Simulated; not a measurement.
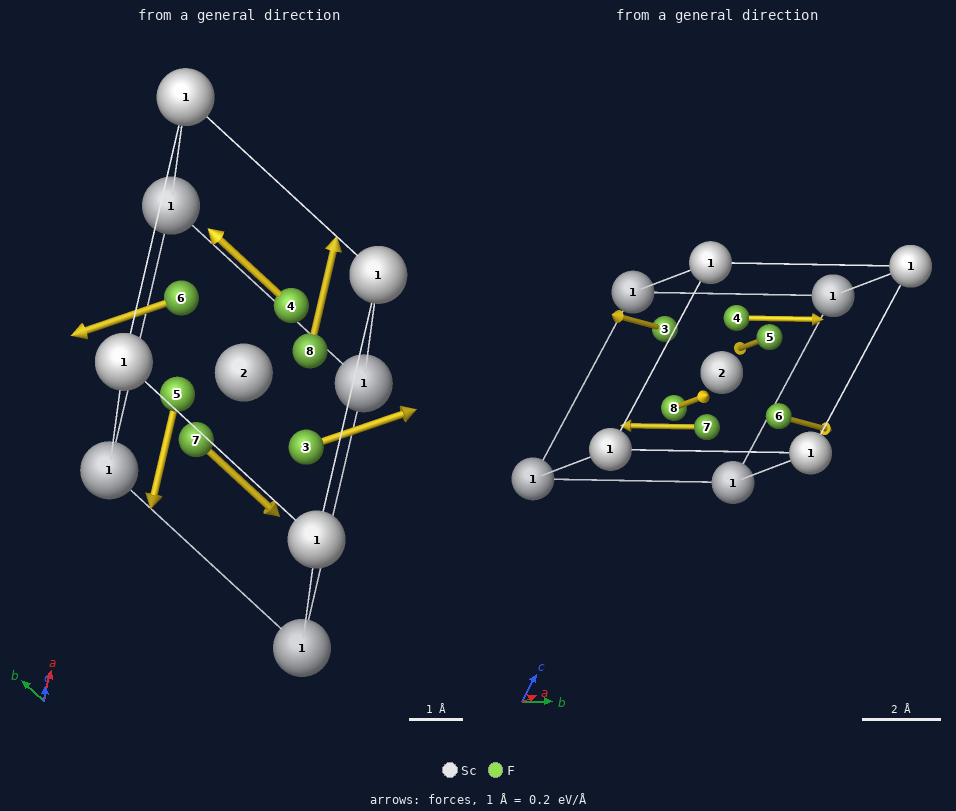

Crystal structure, spheres-only style, seen from two general directions. Lines trace the edges of the cell (the run's own, in a reduced setting). The arrows are the computed forces on the atoms.

System: ScF3. Calculation details: unnamed code, DFT, PAW plane waves, HSE06; E_cut = 420 eV, k-points about 0.49 Å⁻¹ apart, Fermi-Dirac smearing of 0.037 eV, no spin polarisation.

Q: Do the forces show a relaxed structure?

A: No. The atoms still feel forces of up to about 0.39 eV/Å, far above a usual threshold of 0.01 to 0.03 eV/Å.

Note that this is an entry, possibly a prediction, of the Crystallography Open Database, scaled to 96.4 % of the listed volume, and that it hasn't been relaxed. The program was used for an electronic-structure calculation on it.

Cost: the run behind this (8 atoms in its input) took 48 s on 2 threads (processor not recorded). The program was a development build.
